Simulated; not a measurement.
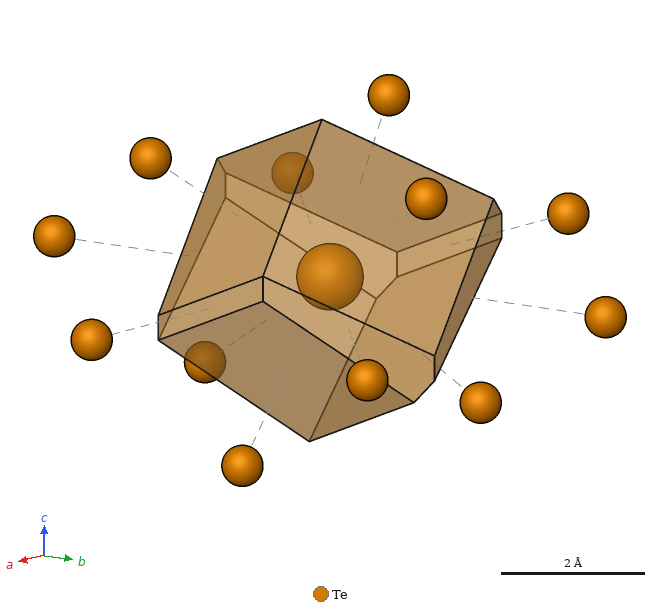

Voronoi cell (the region closer to this atom than to any other), computed from the atomic positions without radii. Central atom: Te (3b) in Te; faces take the colour of the neighbour behind them. Source: the geometry relaxed at a target pressure of 2 GPa with DFT PBE+D3(BJ), scalar-relativistic, plane waves, PAW.

Te, space group P3_221 (No. 154), a = 4.206 Å, b = 4.206 Å, c = 5.971 Å, α = 90.00°, β = 90.00°, γ = 120.00°

```tsv
site	Wyckoff	x	y	z
Te	3b	0.2933	0.0000	0.1667
```

Q: How many faces does the cell have, and of which kinds?

A: 12 faces, index ⟨0,6,4,2⟩.

Q: Which neighbours share a face with the central atom?

A: 12 Te (100 % of the solid angle).

Q: What is the volume of this Voronoi cell?

A: 30.5 Å³, equal to the mean volume per atom.

The run behind this (3 atoms in its input) took 2.7 min of wall time on one thread (processor not recorded). The program was a development build.
